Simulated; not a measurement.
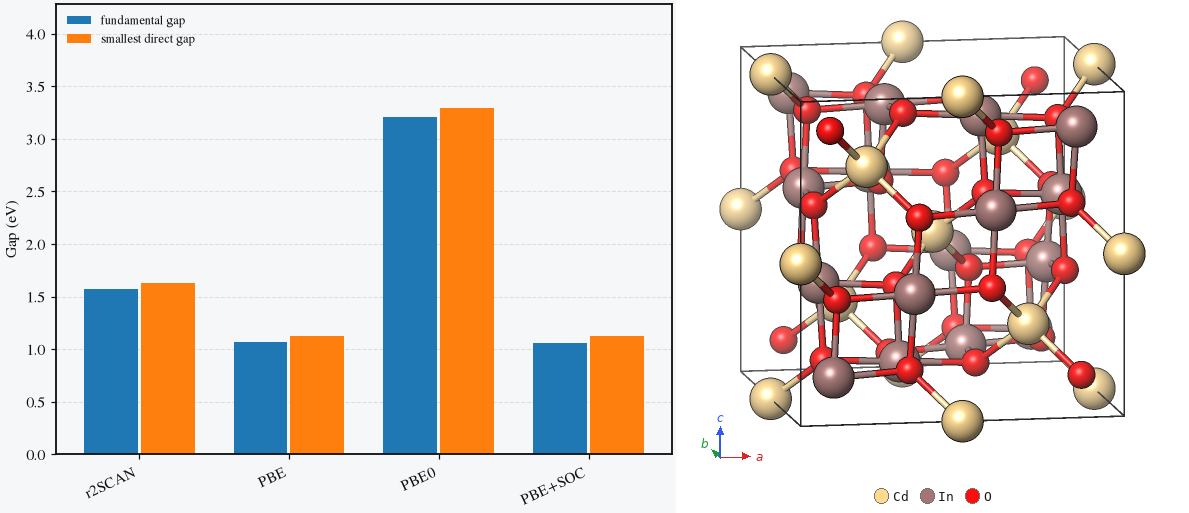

Gaps of CdIn$_{2}$O$_{4}$, space group Fd-3m (No. 227), 14 atoms in the cell, at several levels of theory on one cell (plane waves and PAW; edges over the mesh and the special points).

**How does the gap depend on the level, and does its kind change?**

In rising order: PBE+SOC 1.06 eV, PBE 1.07 eV, r2SCAN 1.57 eV and PBE0 3.21 eV. It is indirect at every level.

Cost: 4 timed runs behind this (inputs of 14 atoms) took 5.6 to 99 s of wall time each, on one NVIDIA H100 GPU, with 2 threads of AMD EPYC 7R13 (Zen 3). The hosts were shared, so the times are rough. The program was a development build.
